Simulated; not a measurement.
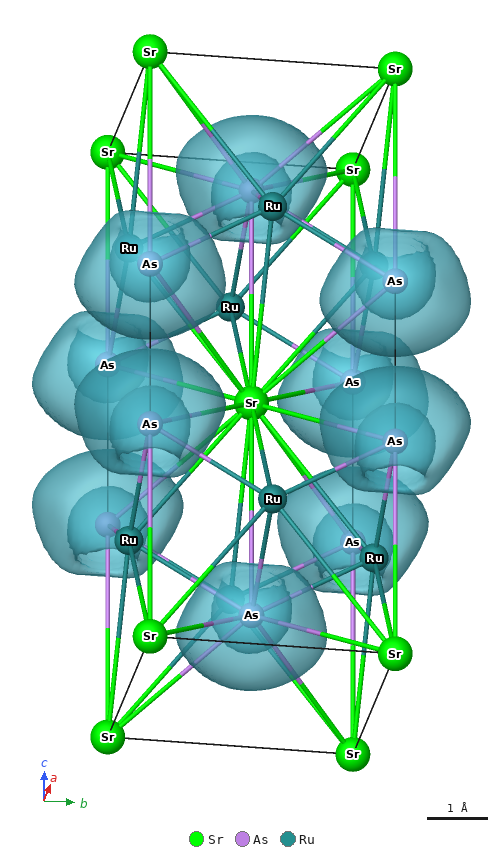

*SrAs₂Ru₂. Isosurface of the electron localisation function at 0.55 (cyan), seen at an oblique angle. Only the valence region is drawn (cores and ρ < 0.01 e/Å³ removed). Sticks mark near contacts.*

Space group I4/mmm; a structure from a database of computed crystals, not necessarily the ambient phase; computed without spin polarisation.

Theory: DFT PBE+D3(BJ), scalar-relativistic, plane waves, PAW.

In a PAW calculation such maps are meaningful between the atoms, not at the nuclei.

**Identify the bonds, lone pairs and shells in this picture.**

The surface consists of four regions wrapped around As (the valence shell of each), counted in one cell of 10 atoms. Regions shared between cells count once. Along the contacts the grid gives the following. As–Ru (2.42 Å): the ELF is about 0.40 at the midpoint. Sr–As (3.31 Å): the ELF is about 0.15 at the midpoint: no localised pair shows between them.

The PBE+D3(BJ) cell relaxation behind this (5 atoms in its input) took 7 min of wall time on 2 threads of AMD EPYC (Zen 3), with a peak memory of 0.87 GiB. The host was shared, so the time is rough. The program was a development build.
